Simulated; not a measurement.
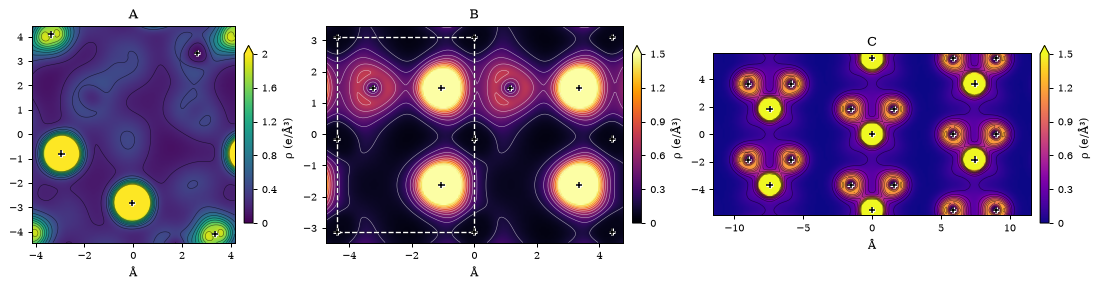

The valence pseudo-density of 3 systems, each on a plane through atoms (crosses mark nuclei in the plane).

Method: DFT PBE, scalar-relativistic, plane waves, PAW.

System 1: Zr8Si16C (cell with a defect), the (101) plane of the calculation cell. 

```xyz
25
Lattice="-7.4104 0.0000 0.0000 -1.8526 -7.3940 0.0000 -3.7052 0.0000 7.3581" Properties=species:S:1:pos:R:3 pbc="T T T"
Zr   -5.6325   -5.8558    6.3724
Zr   -9.4686   -5.9482    2.7908
Zr   -9.2875   -5.8478    6.3622
Zr   -5.5602   -5.7789    2.6841
Zr   -7.4347   -1.5508    4.5585
Zr   -3.6847   -1.5397    0.8685
Zr   -3.7240   -1.5677    4.5547
Zr   -7.3787   -1.4836    0.8477
Si   -5.5708   -0.8066    6.3791
Si   -1.8928   -0.8082    2.7135
Si   -9.2693   -0.8004    6.4078
Si   -5.5414   -0.7401    2.6775
Si   -7.4420   -6.6352    4.5417
Si   -3.7637   -6.6393    0.8610
Si  -11.2179   -6.6630    4.6113
Si   -7.4748   -6.4283    0.9118
Si   -7.4032   -3.7010    6.3353
Si   -3.6265   -3.6828    2.6887
Si  -11.0722   -3.6843    6.3890
Si   -6.9782   -3.4018    2.6998
Si   -5.4949   -3.6963    4.6226
Si   -1.6407   -3.8075    0.9367
Si   -9.2856   -3.6970    4.5807
Si   -5.3991   -3.6546    0.7977
C    -7.7529   -4.8938    2.0492
```

System 2: MoS2, the (110) plane of the conventional cell. Space group R3m; a cell that goes back to a database of computed crystals (as listed there, or changed since), not necessarily the ambient phase; computed without spin polarisation.

```xyz
9
Lattice="3.1852 0.0000 0.0000 -1.5926 2.7584 0.0000 0.0000 0.0000 22.3150" Properties=species:S:1:pos:R:3 pbc="T T T"
Mo    1.5926    0.9195    7.4333
Mo    0.0000    1.8390   14.8716
Mo    0.0000    0.0000   22.3101
S     0.0000    1.8390    1.5576
S     0.0000    0.0000    8.9958
S     1.5926    0.9195   16.4343
S     0.0000    0.0000    5.8708
S     1.5926    0.9195   13.3091
S     0.0000    1.8390   20.7476
```

System 3: Al4BN4 (distorted or defective cell), the (11̄0) plane of the calculation cell. Spin-polarised.

```
Al N B
1.0
     0.00000   -4.40317    0.00000
     0.00000    0.00000   -4.40317
     4.40317    0.00000    0.00000
Al N B
4 4 1
Direct
  0.01117 0.01117 0.98883
  0.48883 0.01117 0.51117
  0.01117 0.48883 0.51117
  0.48883 0.48883 0.98883
  0.75000 0.75000 0.75000
  0.25000 0.75000 0.25000
  0.75000 0.25000 0.25000
  0.25000 0.25000 0.75000
  0.75000 0.75000 0.25000
```

Question: Match each panel to its system.

Answer: Panel A is system 1, Zr8Si16C: the plane holds Zr, Si and C. Panel B is system 3, Al4BN4: the plane holds Al, N and B. Al–N (1.82 Å): the density is about 0.76 e/Å³ at the midpoint. Panel C is system 2, MoS2: the plane holds Mo and S. Mo–S (2.41 Å): ρ at the midpoint is about 0.6 e/Å³.

Wall time of the runs: PBE relaxation (2 runs, 9 to 25 atoms), 3.9 s to 5.5 min each on 4 threads of Intel Xeon 6975P-C (Granite Rapids); PBE cell relaxation (3 atoms), 4.6 min on one thread of Intel Xeon Platinum 8488C (Sapphire Rapids). Launch command of the longest: `dft run input.yaml --threads 4 --pin off --max-ram 10240MiB --backend cpu --events-out ev --progress --plain --runs-dir out`. The times give a sense of scale, and aren't a controlled comparison. The hosts were shared with other jobs. The program was a development build.
